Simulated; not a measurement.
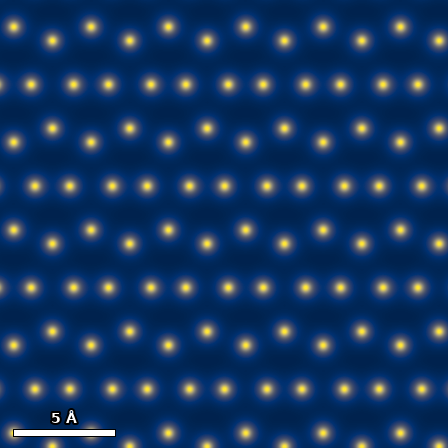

Projected-potential map of a crystal. Computed as the sum of neutral-atom potentials (tabulated electron scattering factors, B = 0.8 Å²) projected along the beam and smoothed by 0.25 Å; brighter is more positive.

Measure the repeat of the pattern.

Answer. The pattern repeats on a centred rectangular net of 3.8 × 10.1 Å.

Which plane group does this projection have?

Answer. c2mm: perpendicular mirror lines on a centred net, with further twofold points between them.

How many columns does the smallest repeating cell hold, and how many levels of brightness?

Answer. 4 columns in the primitive cell of 19.4 Å², all of one brightness.

The crystal is Ge (Fmmm, No. 69) seen along [110]. Structure: the geometry relaxed with the program, DFT r2SCAN, scalar-relativistic, plane waves, PAW.

The r2SCAN cell relaxation behind this (4 atoms in its input) took 3.8 min of wall time on 4 threads (processor not recorded). The program was a development build.
